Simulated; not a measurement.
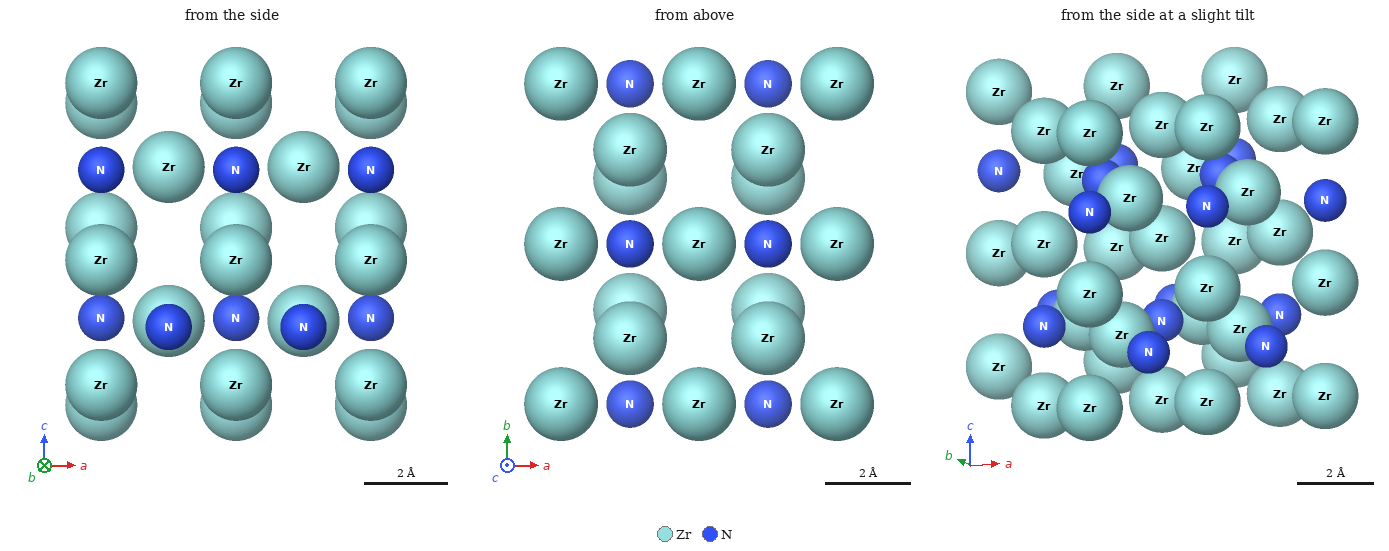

A spheres-only picture of a periodic slab, seen from the side, from above and from the side at a slight tilt. The surface normal points up in side views; the vacuum is left out. 2×1 cells are drawn in the plane, with atoms at the edges repeated.

The cell holds 10 Zr, 4 N. The slab was cut from bulk Zr2N (P4_2/mnm).

**What is the slab's thickness, atom centre to atom centre?**

About 8 Å from the lowest to the highest atom.

**On which plane does the slab lie?**

(1 1 0).

The model was built from a structure based on an entry of the Materials Project, from which, or from its relaxed cell, a slab was cut. The atoms were relaxed in a fixed cell with DFT PBEsol, scalar-relativistic, plane waves, PAW.

Cost: the PBEsol relaxation behind this (14 atoms in its input) took 9 min of wall time on one thread of virtual AMD Turin (Zen 5), with a peak memory of 1.1 GiB. The host was shared with other jobs. The program was a development build.
